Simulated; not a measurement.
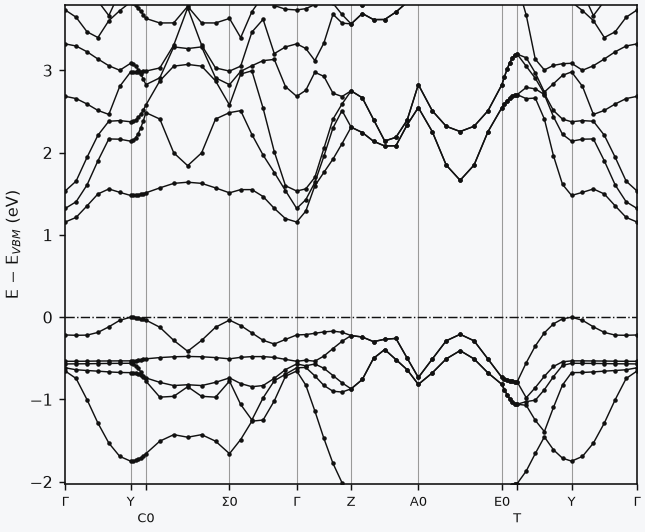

Describe the figure.

Band structure of K2AgSb, space group C222_1 (No. 20), 8 atoms in the cell, a database entry, rescaled. Computed with an electronic-structure code: DFT with PBE, PAW plane waves, no spin polarisation, 4×4×4 k mesh, 420 eV cutoff, Fermi-Dirac smearing of 0.1 eV. Energies are counted from the top of the valence band. The path runs straight from each named point to the next. The path has few k points, so lines between them are rough.

A semiconductor. The gap along this path is 1.16 eV and indirect, from the valence-band top at Y to the conduction-band bottom at Γ; the smallest direct gap is 1.37 eV, at Γ. The top valence level at Y is a single band, not degenerate (spin aside). The top valence band spans 0.8 eV and the lowest conduction band 1.5 eV. The direct gaps are 1.55 eV at Σ0, 1.37 eV at Γ and 2.53 eV at Z.

Spin-orbit coupling is left out, which matters for Sb.

The run behind this (8 atoms in its input) took 81 s of wall time on one thread (processor not recorded). The program was a development build.
